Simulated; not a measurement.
System: a slab of WSeS, 6 atoms in the cell.

```xyz
6
Lattice="3.2478 0.0000 0.0000 -1.6239 2.8127 0.0000 0.0000 0.0000 22.7734" Properties=species:S:1:pos:R:3 pbc="T T T"
W     0.0000    1.8751   10.2781
W     0.0000    0.0000    3.4285
Se    0.0000    0.0000    8.5902
Se    0.0000    0.0000   11.9647
S     0.0000    1.8751    4.9669
S     0.0000    1.8751    1.8912
```

Level of theory: LDA, all-electron LAPW, no spin polarisation, no spin-orbit coupling, 9×9×2 k mesh, Fermi-Dirac smearing of 0.05 eV.

Predict the main features of the band structure and density of states. The path is Γ–M–K–Γ.

A semiconductor. The gap along this path is 0.80 eV and direct: both edges lie at K. The top valence level at K is a single band, not degenerate (spin aside). The top valence band spans 1.2 eV and the lowest conduction band 1.3 eV. The direct gaps are 0.80 eV at K, 2.28 eV at Γ and 2.59 eV at M.

Spin-orbit coupling is left out, which matters for W and Se. The spacing between the layers, which shifts such gaps, was taken as given. LDA, GGA and most meta-GGA functionals understate gaps.

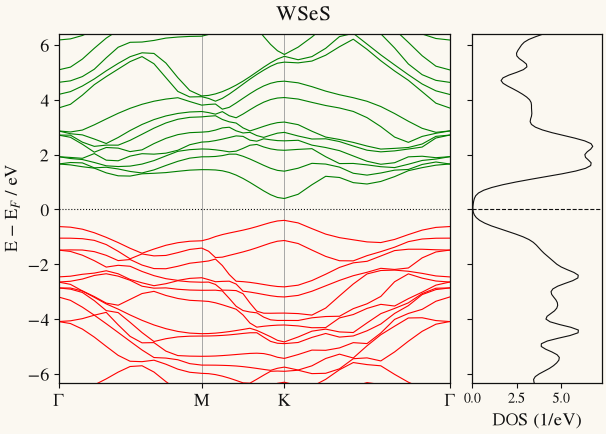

Band structure and density of states. Energies are counted from the Fermi level. The DOS curve is built from the levels of the k mesh with Gaussians 0.55 eV wide, which also blur the band edges; ripples of that width can come from the mesh.

Timing: the LDA band structure behind this (6 atoms in its input) took 3.1 min of wall time on 4 threads of Arm Neoverse V1, with a peak memory of 1.3 GiB. Command: `dft run input.yaml --threads 4 --pin off --max-ram 12288MiB --backend cpu --events-out ev --progress --plain --runs-dir out`. The host was shared with other jobs. The program was a development build.
